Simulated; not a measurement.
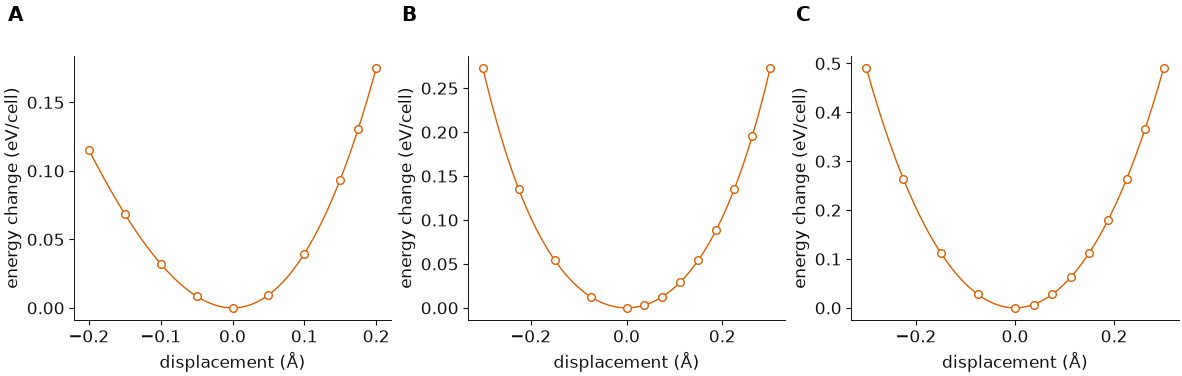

Each panel shows the energy change against displacement for one of these solids: InSb, F-43m (No. 216), 34.0 Å³/atom, moved element In, direction [-0.57735, -0.57735, -0.57735]; MgO, Fm-3m (No. 225), 9.7 Å³/atom, moved element Mg, direction [0.0, 0.0, -1.0]; SnSe₂, P-3m1 (No. 164), 25.7 Å³/atom, moved element Se, direction [0.0, -0.82027, -0.57197].

Computed with an electronic-structure code: all atoms of one element of a crystal moved along a line, all else fixed, by plane-wave density functional theory with PAW datasets, free energies less that of the undisturbed cell, pressure positive in compression; scalar-relativistic. Level: PBE, no spin polarisation.

> Match the panels to the solids.

A is InSb (energy change from 0.0000 eV/cell to 0.1751 eV/cell); B is MgO (energy change from 0.0000 eV/cell to 0.2730 eV/cell); C is SnSe₂ (energy change from 0.0000 eV/cell to 0.4907 eV/cell).

For InSb, limits of the calculation: reference crystal is not relaxed.

For MgO, limits of the calculation: reference crystal is not relaxed.

For SnSe₂, limits of the calculation: reference crystal is not relaxed.

Timing: 27 of the runs behind this (PBE single point; inputs of 2 to 3 atoms) took 0.8 to 42 s of wall time each (median 16 s), on one thread of various Arm Neoverse and Intel Xeon processors. The hosts were shared, so the times are rough. The program was a development build.
